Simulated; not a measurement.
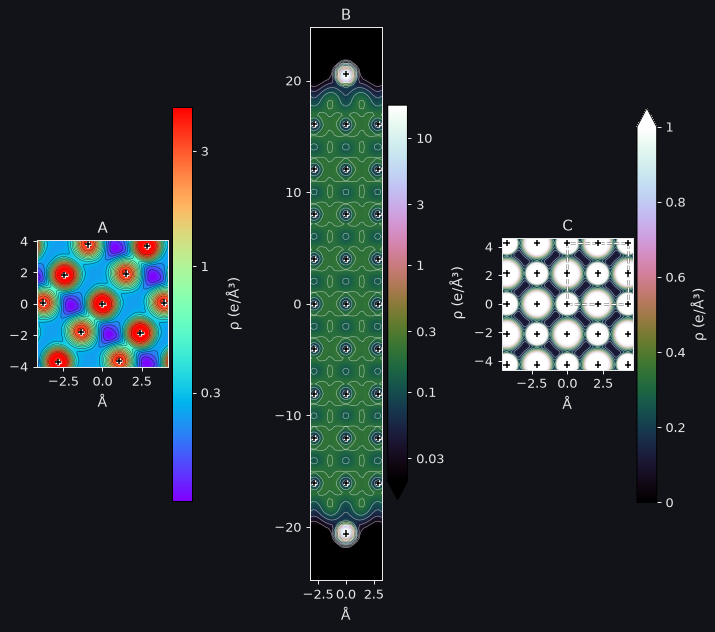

The valence electron density of 3 systems, each on a plane through atoms (crosses mark nuclei in the plane).

Method: DFT PBE, scalar-relativistic, plane waves, PAW.

System 1: MgO, the (100) plane of the conventional cell. Space group Fm-3m.

System 2: NaAl19 (slab), the (11̄0) plane of the calculation cell, a cut from vacuum to vacuum. 

```cif
data_structure
_symmetry_space_group_name_H-M 'P 1'
_symmetry_Int_Tables_number 1
_cell_length_a 4.0500
_cell_length_b 4.0500
_cell_length_c 56.4500
_cell_angle_alpha 90.000
_cell_angle_beta 90.000
_cell_angle_gamma 90.000
_cell_volume 925.92
loop_
_atom_site_label
_atom_site_type_symbol
_atom_site_fract_x
_atom_site_fract_y
_atom_site_fract_z
_atom_site_occupancy
Al1 Al 0.00000 0.00000 0.17942 1
Al2 Al 0.50000 0.50000 0.17942 1
Al3 Al 0.50000 0.00000 0.21515 1
Al4 Al 0.00000 0.50000 0.21507 1
Al5 Al 0.50000 0.50000 0.25092 1
Al6 Al 0.00000 0.00000 0.25092 1
Al7 Al 0.50000 0.00000 0.28660 1
Al8 Al 0.00000 0.50000 0.28659 1
Al9 Al 0.50000 0.50000 0.32204 1
Al10 Al 0.00000 0.00000 0.32204 1
Al11 Al 0.50000 0.00000 0.35761 1
Al12 Al 0.00000 0.50000 0.35762 1
Al13 Al 0.00000 0.00000 0.39316 1
Al14 Al 0.50000 0.50000 0.39316 1
Al15 Al 0.50000 0.00000 0.42871 1
Al16 Al 0.00000 0.50000 0.42871 1
Al17 Al 0.50000 0.50000 0.46438 1
Al18 Al 0.00000 0.00000 0.46438 1
Al19 Al 0.50000 0.00000 0.50000 1
Al20 Al 0.00000 0.50000 0.50000 1
Al21 Al 0.00000 0.00000 0.53562 1
Al22 Al 0.50000 0.50000 0.53562 1
Al23 Al 0.50000 0.00000 0.57129 1
Al24 Al 0.00000 0.50000 0.57129 1
Al25 Al 0.00000 0.00000 0.60684 1
Al26 Al 0.50000 0.50000 0.60684 1
Al27 Al 0.50000 0.00000 0.64239 1
Al28 Al 0.00000 0.50000 0.64238 1
Al29 Al 0.50000 0.50000 0.67796 1
Al30 Al 0.00000 0.00000 0.67796 1
Al31 Al 0.50000 0.00000 0.71340 1
Al32 Al 0.00000 0.50000 0.71341 1
Al33 Al 0.50000 0.50000 0.74908 1
Al34 Al 0.00000 0.00000 0.74908 1
Al35 Al 0.50000 0.00000 0.78485 1
Al36 Al 0.00000 0.50000 0.78493 1
Al37 Al 0.00000 0.00000 0.82058 1
Al38 Al 0.50000 0.50000 0.82058 1
Na1 Na 0.50000 0.00000 0.86469 1
Na2 Na 0.50000 0.00000 0.13531 1
```

System 3: TaN, the (001) plane of the calculation cell. Space group P4/nmm; a generated structure, not necessarily the stable one.

```xyz
32
Lattice="-4.3146 4.3148 4.6695 4.3146 -4.3147 4.6695 4.3146 4.3147 -4.6695" Properties=species:S:1:pos:R:3 pbc="T T T"
Ta    4.2949    4.2926    4.5349
Ta    4.2948    2.1353   -2.1841
Ta   -0.0197    4.2926    4.5350
Ta    4.2948   -2.1796    2.4854
Ta    2.1376    4.2926   -2.1840
Ta    2.1375    2.1353   -0.1346
Ta    2.1376   -0.0221    2.4853
Ta    6.4521    2.1353   -0.1346
Ta    4.2948   -0.0221    4.5349
Ta   -0.0197    2.1352    2.4853
Ta    4.2949    4.2926   -0.1346
Ta    4.2949    2.1352    2.4853
Ta   -2.1771    4.2927    2.4854
Ta    2.1376    6.4501   -0.1346
Ta    2.1375    4.2927    2.4854
Ta    2.1376    2.1353    4.5349
N     2.1376    2.1353    6.7718
N     2.1376   -0.0220    0.2485
N     2.1375    6.4500    2.1023
N     6.4521   -0.0221    0.2485
N    -0.0198    2.1353    0.2484
N     4.2949    4.2926   -2.5671
N     4.2949    2.1352    0.2485
N     4.2949   -0.0221    2.1023
N     6.4521    2.1353    2.1023
N     2.1376    4.2927    0.2484
N     2.1375    2.1353    2.1023
N     2.1375   -0.0221    4.9180
N    -0.0197    6.4500    0.2485
N    -0.0197    4.2926    2.1023
N    -0.0197    2.1353    4.9179
N     4.2949    4.2926    2.1022
```

Q: Which map belongs to which system?

A: Panel A is system 3, TaN: the plane holds Ta and N. Ta–N (2.24 Å): ρ at the midpoint is about 0.53 e/Å³. Panel B is system 2, NaAl19: the plane holds Al and Na. Al–Al (2.86 Å): the density is about 0.2 e/Å³ at the midpoint. Panel C is system 1, MgO: the plane holds Mg and O. Mg–O (2.13 Å): the density is about 0.32 e/Å³ at the midpoint.

Wall times: PBE relaxation (40 atoms), 71 s; PBE cell relaxation (2 runs, 2 to 32 atoms), 2.5 s to 2.8 h each. They ran on 8 threads of various AMD EPYC, Arm Neoverse and Intel Xeon processors. Launch command of the longest: `dft run input.yaml --threads 8 --pin off --max-ram 14336MiB --backend cpu --events-out ev --progress --plain --runs-dir out`. The times give a sense of scale, and aren't a controlled comparison. The hosts were shared, so the times are rough. The program was a development build.
